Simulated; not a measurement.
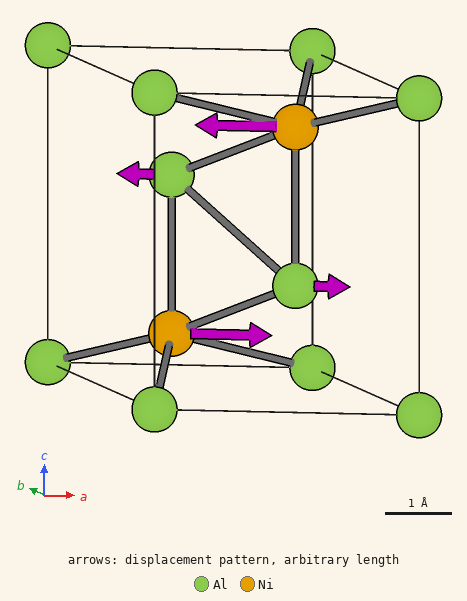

The lowest optical mode of solid Al$_{3}$Ni$_{2}$, space group P-3m1 (No. 164), at the zone centre. The purple arrows are the displacements of the atoms (eigenvector over the root of the mass), of arbitrary overall length and sign. A ball-and-stick model of the cell of the calculation, seen slightly off an axis.

These are results of DFT PBE, scalar-relativistic, plane waves, PAW, not measurements.

The input:
```yaml
crystal:
  lattice:
    - [4.0441869574, 0.0, 0.0]
    - [-2.0220934787, 3.5023686427, 0.0]
    - [0.0, 0.0, 4.9064808604]
  atoms:
    - { symbol: Al, position: [0.0, 0.0, 0.0] }
    - { symbol: Al, position: [0.3333333333, 0.6666666667, 0.6474270999] }
    - { symbol: Al, position: [0.6666666667, 0.3333333333, 0.3525729001] }
    - { symbol: Ni, position: [0.3333333333, 0.6666666667, 0.1466142294] }
    - { symbol: Ni, position: [0.6666666667, 0.3333333333, 0.8533857706] }
basis:
  ecutwfc: 420
kpoints:
  mp_grid: { grid: [12, 12, 8] }
hamiltonian:
  xc: pbe
scf:
  occupations: { method: fermi_dirac, width: 0.15 }
output:
  eigenvalues: true
phonons:
  method: dfpt
  eigenvectors: true
  qmesh: [2, 2, 2]
  temperatures: { t_max: 1000, t_step: 100 }
  qpath:
    path:
      - [[0.0, 0.0, 0.0], [0.5, 0.0, 0.0], [0.33333333, 0.33333333, 0.0], [0.0, 0.0, 0.0], [0.0, 0.0, 0.5], [0.5, 0.0, 0.5], [0.33333333, 0.33333333, 0.5], [0.0, 0.0, 0.5]]
      - [[0.5, 0.0, 0.5], [0.5, 0.0, 0.0]]
      - [[0.33333333, 0.33333333, 0.5], [0.33333333, 0.33333333, 0.0]]
    npoints: 8
```

Launched with:
```bash
dft run input.yaml --threads 1 --pin off --max-ram 2560MiB --backend cpu --events-out ev --progress --plain --runs-dir out
```

The frequencies depend somewhat on the k-mesh and the smearing.

Is the structure stable against all modes at this point?

Yes: this softest mode has a real frequency, and so have all others here. That speaks for this wave vector alone: the rest of the zone isn't judged here. This is the E_g mode (doubly degenerate; one member of the set is drawn) at 193 cm⁻¹, the lowest optical level, Raman-active by symmetry. The Al (1a) atoms stay at rest; atoms of one kind move against one another, with no net shift of any sublattice; the kinetic energy is shared as Ni 91 %, Al 9 %.

Limits of the set-up: an element that often carries a moment was run without spin polarisation.

The PBE phonon run behind this needed 36 min (wall time) on one thread of Arm Neoverse V1, with a peak memory of 1.6 GiB. The host was shared, so the time is rough. The program was a development build.
